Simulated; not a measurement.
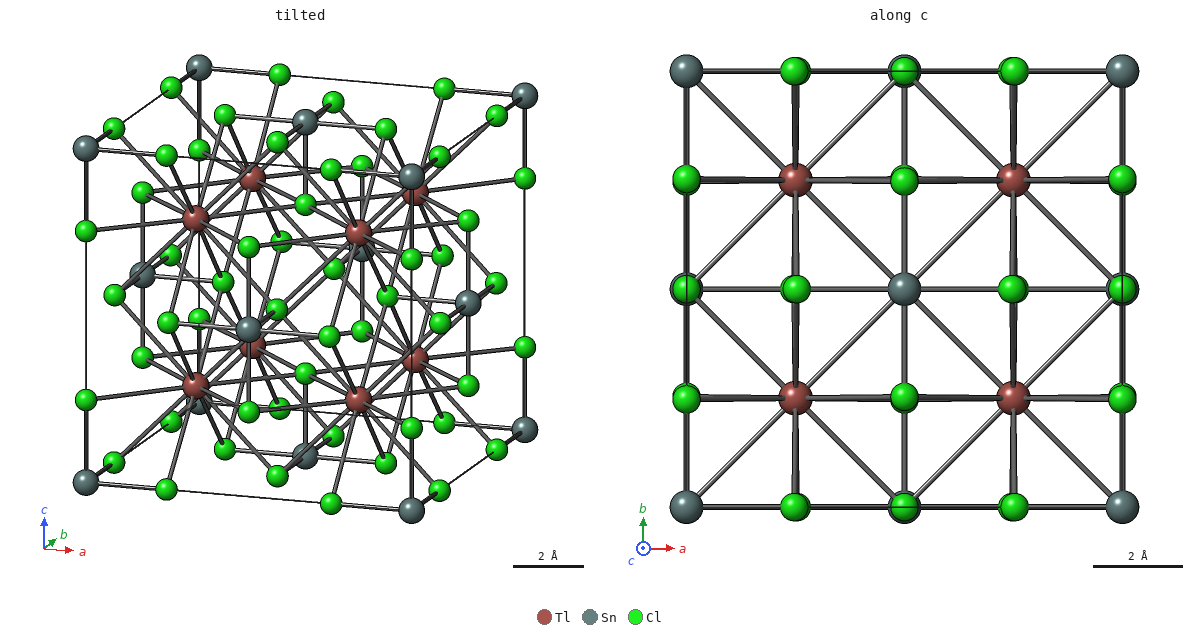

The crystal in a ball-and-stick representation, seen slightly off an axis and along the c axis. The conventional unit cell is outlined; an atom on or near a face, edge or corner is repeated at each equivalent position.

Tl$_{2}$SnCl$_{6}$, space group Fm-3m (No. 225), a = 9.872 Å, b = 9.872 Å, c = 9.872 Å, α = 90.00°, β = 90.00°, γ = 90.00°. Origin of the cell: a structure as deposited in the Crystallography Open Database. Earlier steps of the study may have refined or changed the cell and positions. An electronic-structure calculation with the program was run on it.

This one geometry was computed with an electronic-structure code (DFT, plane waves, PAW) at five levels of theory: PBE with spin-orbit coupling, HSE06, PBE0, r2SCAN and PBE.

### Which level gives the highest pressure at this volume, and what does that say about its equilibrium volume?

Highest: PBE with spin-orbit coupling (2.5 GPa) and PBE (2.6 GPa), which points to the largest equilibrium volume. Lowest, with the smallest volume: HSE06 (1.3 GPa), PBE0 (1.2 GPa) and r2SCAN (0.9 GPa). Levels within 0.5 GPa of each other can't be told apart.

### How does the band gap change with the level of theory?

PBE with spin-orbit coupling: a gap of 2.37 eV, direct; PBE: a gap of 2.38 eV, indirect; r2SCAN: a gap of 2.84 eV, indirect; HSE06: a gap of 3.46 eV, indirect; PBE0: a gap of 4.17 eV, indirect.

### Collect the results in a table.

| level | cutoff (eV) | k-mesh of the run's cell | gap (eV) | pressure (GPa) |
| --- | --- | --- | --- | --- |
| PBE with spin-orbit coupling | 420 | 4×4×4 | 2.37 | 2.5 |
| HSE06 | 420 | 4×4×4 | 3.46 | 1.3 |
| PBE0 | 420 | 4×4×4 | 4.17 | 1.2 |
| r2SCAN | 500 | 4×4×4 | 2.84 | 0.9 |
| PBE | 420 | 4×4×4 | 2.38 | 2.6 |

Gaps are taken on the k-mesh or band path of each run.

Run times: 5 timed runs behind this (inputs of 9 atoms) took 6.2 s to 1.7 min of wall time each (median 12 s), on 2 threads of AMD EPYC 7R13 (Zen 3), plus one NVIDIA H100 GPU for 3 of the runs. Of these: PBE band structure, 6.2 s on 2 threads; r2SCAN single point, 7 s on 2 threads; PBE0 single point, 89 s on one NVIDIA H100 GPU, with 2 threads; HSE06 single point, 1.7 min on one NVIDIA H100 GPU, with 2 threads. Each time covers all that its run computed. The hosts were shared, and the program was a development build.
